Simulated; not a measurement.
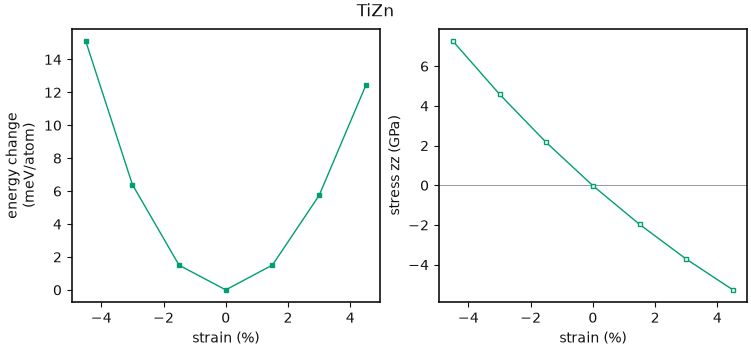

Figure. Energy change and stress zz against strain for TiZn, space group Pm-3m (No. 221).

The energy rises on both sides of the starting structure, which is therefore the lowest of these points. The energy change is 15.12 meV/atom at strain −4.5 % and 12.43 meV/atom at 4.5 %; the lowest computed point is at strain 0.0 % (0.00 meV/atom). The stress zz falls from 7.27 GPa at strain −4.5 % to −5.27 GPa at 4.5 %, and changes sign near 0.0 %. The solid is metallic at every point.

Calculation: energy, stress and cell of a relaxed crystal along a series of strains, atoms and what the cell freedom names relaxed within the symmetry; stress is positive in compression; plane waves with PAW datasets, Γ-centred k mesh; energies extrapolated to zero smearing. Level: PBE, no spin polarisation.

```
       setting                              value
   wave cutoff                             420 eV
        k mesh                           14×14×14
   occupations                           Gaussian
smearing width                             0.1 eV
   strain kind  stretch along c with a and b held
  cell freedom        cell held, only c stretched
```

Structure:
```yaml
crystal:
  lattice:
    - [3.14539, 0.00000, 0.00000]
    - [0.00000, 3.14539, 0.00000]
    - [0.00000, 0.00000, 3.14539]
  atoms:
    - { symbol: Ti, position: [0.50000, 0.50000, 0.50000] }
    - { symbol: Zn, position: [0.00000, 0.00000, 0.00000] }
```

Cost: 7 timed runs behind this (PBE single point; inputs of 2 atoms) took 3.5 to 5.3 s of wall time each (median 4.9 s), on one thread (processor not recorded). The program was a development build.
